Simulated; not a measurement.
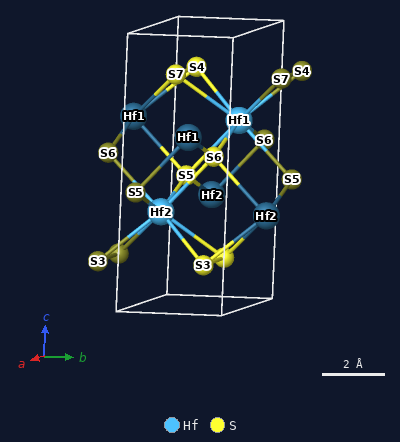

*The structure (ball-and-stick view of the cell of the calculation, seen slightly off an axis; neighbours outside the cell are drawn fainter; atoms are numbered from 1 in the order of the input).*

Near neighbours in the crystal (not all of them lie inside the picture): Hf has 8 S at 2.58 to 2.71 Å; S has 2 Hf at 2.59 to 2.60 Å and 1 S at 2.08 Å; S has 4 Hf at 2.58 to 2.71 Å.

# Band-structure calculation, with input and output: HfS3 (part 1 of 2)

System: HfS3 (P2₁/m, 8 atoms in the cell).
Method: DFT, r2SCAN, plane waves, PAW, no spin polarisation.

The structure derives from a Materials Project entry. The geometry comes from this level: r2scan-rvv10. Figures and captions count atoms from 1; the log counts them from 0 in places.

### Output
```
scf.n_extra_bands = 6 over 44 filled bands (N_el = 88.0): the run solves 50 bands
Engine: dft, x86_64-unknown-linux-gnu
Pseudopotentials: kind: paw
Pseudopotential: Hf, paw, valence charge 26, recommended cutoff 500 eV (meta_gga), Hf.paw
Pseudopotential: S, paw, valence charge 6, recommended cutoff 500 eV (meta_gga), S.paw
Functional definition: r2SCAN
  parameter k0 = 0.174
  parameter k1 = 0.065
  parameter a1 = 4.9479
  exchange = r2scan_x(k0 = k0, k1 = k1, a1 = a1)
  correlation = r2scan_c
Crystal: 8 atoms, lattice volume = 163.559 Å³
Basis set: ecut = 500 eV, 4169 PW (Γ), exchange–correlation on 160×108×288 points (64 copies of the dense FFT grid, shifted against one another)
Bands: 50, of which v1, the nominal top of the filled ones, is band 44 counted from 1 (43 counted from 0)
Symmetry: 4 space group operations
Space group: P21/m (ITA 11), of the structure as read, at distance tolerance 5.5e-5 Å
k-points: 70 of 192
Non-local potential: Hf, projectors of the file, l = 0: 3, l = 1: 2, l = 2: 2, l = 3: 3
Non-local potential: S, projectors of the file, l = 0: 2, l = 1: 2, l = 2: 2
PAW form: soft (Blöchl's): semilocal exchange-correlation on the pseudo side does not see the compensation charge
PAW frozen core: Hf, regenerated for the run's functional (the file was generated under x = pbe(κ = 0.804, μ = 0.2195149727645171), c = pbe(β = 0.06672455060314922))
PAW frozen core: S, regenerated for the run's functional (the file was generated under x = pbe(κ = 0.804, μ = 0.2195149727645171), c = pbe(β = 0.06672455060314922))
PAW one-centre angular grid: Hf, 974 points (default); XC on 160 Gauss nodes
PAW one-centre angular grid: S, 302 points (default); XC on 160 Gauss nodes
Initial density: superposition of atomic densities (neutral atoms: chi_scale 0, normalization atom), corrected by the library's trained network
Initial wavefunctions: pseudopotential atomic-orbital guess
Functional: x = r2scan, c = r2scan; τ floored in thin density (d = 2e-4 eV/Å³)
SCF iter   1: F=—  HF=-36911.860746 eV  |F-HF|=—  |Δ(HF+E_count)|=         —  Δρ=7.05e-3  dr2=6.04e-2  dr2_τ=1.62e-1  ethr=1.77e-3  ⟨swp⟩=5.0  Hψ=12398  notcnv=0  defer=254
preconditioner: auto → Resta (q_TF=auto, 2.461 Å⁻¹)  ε∞=5.4  [insulator: Δε(μ)=1.416 eV  Ē_g=11.721 eV  n_scr=40 (ndim 8)  ℏωp=24.6 eV  f_vac=0.041  ε∞_Penn≈5.4]
SCF iter   2: F=—  HF=-36911.972363 eV  |F-HF|=—  |Δ(HF+E_count)|=   1.12e-1  Δρ=4.28e-3  dr2=3.24e-2  dr2_τ=2.27e-3  ethr=6.86e-5  ⟨swp⟩=2.4  Hψ=7396  notcnv=0  defer=278
SCF iter   3: F=—  HF=-36911.969729 eV  |F-HF|=—  |Δ(HF+E_count)|=   2.63e-3  Δρ=2.61e-3  dr2=8.04e-3  dr2_τ=6.64e-4  ethr=3.68e-5  ⟨swp⟩=2.5  Hψ=5807  notcnv=0  defer=280
SCF iter   4: F=—  HF=-36911.971808 eV  |F-HF|=—  |Δ(HF+E_count)|=   2.08e-3  Δρ=1.13e-3  dr2=1.79e-3  dr2_τ=7.67e-5  ethr=9.13e-6  ⟨swp⟩=3.0  Hψ=6453  notcnv=0  defer=280
SCF iter   5: F=—  HF=-36911.972121 eV  |F-HF|=—  |Δ(HF+E_count)|=   3.14e-4  Δρ=2.27e-4  dr2=7.51e-5  dr2_τ=3.41e-6  ethr=2.03e-6  ⟨swp⟩=2.0  Hψ=4631  notcnv=0  defer=280
SCF iter   6: F=—  HF=-36911.972234 eV  |F-HF|=—  |Δ(HF+E_count)|=   1.12e-4  Δρ=3.47e-5  dr2=2.99e-6  dr2_τ=1.26e-7  ethr=8.53e-8  ⟨swp⟩=2.9  Hψ=6436  notcnv=0  defer=158
SCF iter   7: F=—  HF=-36911.972234 eV  |F-HF|=—  |Δ(HF+E_count)|=   3.88e-7  Δρ=9.47e-6  dr2=2.22e-7  dr2_τ=2.62e-8  ethr=3.40e-9  ⟨swp⟩=2.0  Hψ=5865  notcnv=0  defer=174
SCF iter   8: F=-36911.972234 eV  HF=-36911.972234 eV  |F-HF|=4.53e-9  |Δ(HF+E_count)|=   4.25e-8  Δρ=2.01e-6  dr2=8.78e-9  dr2_τ=1.24e-9  ethr=1.14e-10  ⟨swp⟩=15.4  Hψ=28600  notcnv=0
SCF 1 converged in 8 iterations: F = -36911.972234 eV  dr2 = 8.78e-9
  greatest PAW one-centre occupation: 0.998 electrons in one spin orbital (limit 2), on the Hf atom at site 1 (counted from 0), in its partial waves of l = 3
```

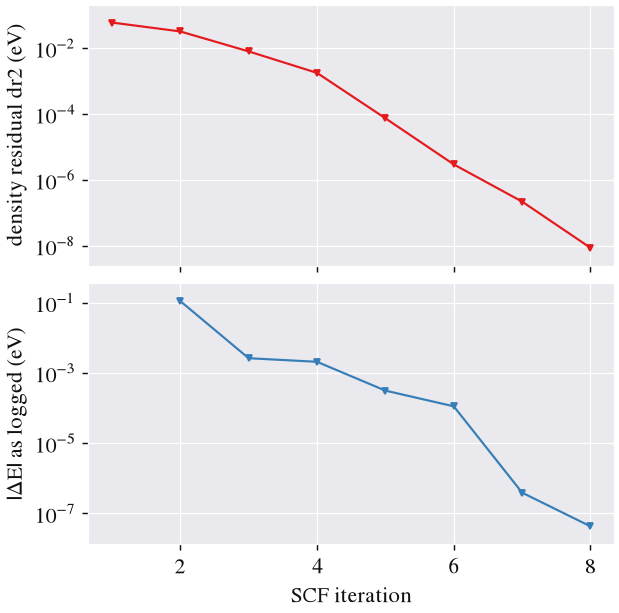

*Convergence of the self-consistent field: density residual dr2 and size of the energy change against the SCF iteration.*

The residual falls at every step.

```
NSCF: frozen V_eff on 10 k-points
SCF converged after 8 iterations
Free energy (F): -36911.972234 eV
Harris-Foulkes:  -36911.972234 eV  (|F-HF|=4.53e-9)
Internal energy: -36911.972234 eV  (E = F + TS)
E sigma→0 (E₀):  -36911.972234 eV
Fermi energy:    8.922154 eV
--- Per-component energies (eV) ---
  E_band       = -423.180989
  E_kinetic    = 1485.126439
  E_local      = -17569.719394  (includes V_loc(G=0)·N_el)
  E_nonlocal   = -2326.553095
  E_hartree    = 8133.574717
  E_xc         = -1117.901214
  E_vxc        = -1154.039277  (∫ρ·V_xc dr)
  E_paw        = -17557.933376  (= ΣΔE_a)
  E_vpaw       = 2819.807058  (= ΣTr[D̂ρ^β])
  E_aug_tail   = 0.000004  (compensation charges beyond the density's cutoff)
  E_vtau       = 55.043484  (kinetic-family band-sum trace: ∫τ·v_τ [+ j·A + Jᵃ·Aᵃ] dr)
  E_ewald      = -7958.550757
  E_core_change = -0.015557  (= ΣΔE_core)
  E_smearing   = -0.000000  (= −TS)
  E_closure    = 0.000000  (closes the sum)
  Σ components = -36911.972234   (vs F -36911.972234, Δ=0.00e0)
--- Forces (eV/Å), atoms counted from 1 ---
  atom   1  Hf    -0.00025777     0.00000000     0.01259340
  atom   2  Hf     0.00025777    -0.00000000    -0.01259340
  atom   3  S     -0.06052513     0.00000000     0.01735084
  atom   4  S      0.06052513    -0.00000000    -0.01735084
  atom   5  S     -0.00055676     0.00000000     0.01413951
  atom   6  S      0.00055676    -0.00000000    -0.01413951
  atom   7  S     -0.06141699     0.00000000    -0.01642416
  atom   8  S      0.06141699     0.00000000     0.01642416
  max |Σ_I F_I| component: 6.94e-18 eV/Å
--- Stress (GPa, compression-positive) ---
        0.908133       0.000000       0.005020
        0.000000       1.022732       0.000000
        0.005020       0.000000       1.077959
  P = ⅓ Tr σ = 1.0029 GPa (10.029 kbar)
--- Band table (eV; the first three rows and the last of 70) ---
  k-point 0: bands = ["-54.5187", "-54.5179", "-22.6178", "-22.5887", "-22.4984", "-22.4909", "-22.4443", "-22.4249", "-6.9163", "-6.5887", "-4.3664", "-3.2484", "-2.9773", "-2.9753", "-2.9658", "-2.9538", "-2.9455", "-2.9422", "-2.9365", "-2.9362", "-2.9341", "-2.9302", "-2.9228", "-2.9041", "-2.9025", "-2.6648", "-1.5456", "-1.5167", "2.8825", "3.2413", "3.9794", "4.2284", "4.3535", "5.2506", "5.4353", "6.4025", "6.7566", "7.8350", "8.3019", "8.4524", "8.5179", "8.6480", "8.7788", "8.8970", "10.4206", "11.1150", "13.0643", "13.0672", "13.5636", "13.7340"]
  k-point 1: bands = ["-54.5187", "-54.5179", "-22.6177", "-22.5887", "-22.4984", "-22.4909", "-22.4443", "-22.4249", "-6.8769", "-6.6387", "-4.3510", "-3.2486", "-2.9773", "-2.9753", "-2.9670", "-2.9507", "-2.9456", "-2.9420", "-2.9365", "-2.9362", "-2.9341", "-2.9302", "-2.9227", "-2.9041", "-2.9025", "-2.6652", "-1.5472", "-1.5150", "2.9280", "3.2537", "3.5125", "4.2384", "4.8665", "5.2584", "5.4180", "6.4642", "6.7848", "7.6324", "8.2051", "8.5240", "8.5452", "8.6408", "8.7472", "8.8681", "10.3946", "11.1460", "13.0544", "13.0787", "13.5762", "13.6681"]
  k-point 2: bands = ["-54.5187", "-54.5179", "-22.6177", "-22.5888", "-22.4984", "-22.4909", "-22.4443", "-22.4249", "-6.8048", "-6.7212", "-4.3357", "-3.2487", "-2.9773", "-2.9753", "-2.9678", "-2.9479", "-2.9458", "-2.9417", "-2.9363", "-2.9363", "-2.9341", "-2.9302", "-2.9224", "-2.9041", "-2.9025", "-2.6656", "-1.5486", "-1.5134", "3.0903", "3.1304", "3.2752", "4.2387", "5.1845", "5.2679", "5.3993", "6.6104", "6.8133", "7.3136", "8.1888", "8.5325", "8.5740", "8.6291", "8.7174", "8.8482", "10.3810", "11.1631", "13.0448", "13.0901", "13.6079", "13.6218"]
  k-point 69: bands = ["-54.5142", "-54.5142", "-22.6604", "-22.6604", "-22.5690", "-22.5690", "-22.4221", "-22.4221", "-6.1649", "-6.1649", "-3.3790", "-3.3790", "-3.0090", "-3.0090", "-2.9715", "-2.9715", "-2.9553", "-2.9553", "-2.9346", "-2.9346", "-2.9235", "-2.9235", "-2.9107", "-2.9107", "-2.7971", "-2.7971", "-2.1105", "-2.1105", "3.2626", "3.2626", "4.8650", "4.8650", "5.4433", "5.4433", "5.5951", "5.5951", "5.9941", "5.9941", "6.9126", "6.9126", "7.3200", "7.3200", "7.8251", "7.8251", "10.9817", "10.9817", "12.9211", "12.9211", "13.3315", "13.3315"]
```

### File rho_z.tsv
```
# z_ang	rho[e/angstrom^3]
# format = dft-planar-average/11
# lattice	5.103587387	0.000000000	0.010181408
# lattice	0.000000000	3.597207175	0.000000000
# lattice	-1.180378363	0.000000000	8.906731765
# sites	8
# site	72	0.681948804	2.697905381	5.834424051
# site	72	3.241260219	0.899301794	3.082489122
# site	16	4.273993139	2.697905381	1.522311694
# site	16	-0.350784116	0.899301794	7.394601479
# site	16	0.685763748	0.899301794	3.980861969
# site	16	3.237445275	2.697905381	4.936051204
# site	16	1.728978539	0.899301794	7.376971968
# site	16	2.194230484	2.697905381	1.539941205
0.000000	4.474347e-2
0.124786	4.830843e-2
0.249572	5.940849e-2
0.374359	7.921019e-2
0.499145	1.094107e-1
0.623931	1.515220e-1
0.748717	2.049336e-1
0.873503	2.645637e-1
0.998290	3.206908e-1
1.123076	3.627200e-1
1.247862	3.855663e-1
1.372648	3.934335e-1
1.497435	3.966172e-1
1.622221	4.031961e-1
1.747007	4.125495e-1
1.871793	4.165118e-1
1.996579	4.079404e-1
2.121366	3.904765e-1
2.246152	3.827496e-1
2.370938	4.149942e-1
2.495724	5.191458e-1
2.620510	7.128913e-1
2.745297	9.812109e-1
2.870083	1.267357e0
2.994869	1.486993e0
3.119655	1.565540e0
3.244441	1.477328e0
3.369228	1.258761e0
3.494014	9.859995e-1
3.618800	7.344160e-1
3.743586	5.484772e-1
3.868372	4.370393e-1
3.993159	3.868799e-1
4.117945	3.777784e-1
4.242731	3.899088e-1
4.367517	4.058656e-1
4.492304	4.128069e-1
4.617090	4.058656e-1
4.741876	3.899088e-1
4.866662	3.777784e-1
4.991448	3.868799e-1
5.116235	4.370393e-1
5.241021	5.484772e-1
5.365807	7.344160e-1
5.490593	9.859995e-1
5.615379	1.258761e0
5.740166	1.477328e0
5.864952	1.565540e0
5.989738	1.486993e0
6.114524	1.267357e0
6.239310	9.812109e-1
6.364097	7.128913e-1
6.488883	5.191458e-1
6.613669	4.149942e-1
6.738455	3.827496e-1
6.863241	3.904765e-1
6.988028	4.079404e-1
7.112814	4.165118e-1
7.237600	4.125495e-1
7.362386	4.031961e-1
7.487173	3.966172e-1
7.611959	3.934335e-1
7.736745	3.855663e-1
7.861531	3.627200e-1
7.986317	3.206908e-1
8.111104	2.645637e-1
8.235890	2.049336e-1
8.360676	1.515220e-1
8.485462	1.094107e-1
8.610248	7.921019e-2
8.735035	5.940849e-2
8.859821	4.830843e-2
```

The r2SCAN single point behind this (8 atoms in its input) took 52 s of wall time on 4 threads of AMD EPYC (Zen 3), with a peak memory of 1.2 GiB. The command was `dft run input.yaml --threads 4 --pin off --max-ram 7372MiB --backend cpu --events-out ev --progress --plain --runs-dir out`. The host was shared, and the program was a development build.
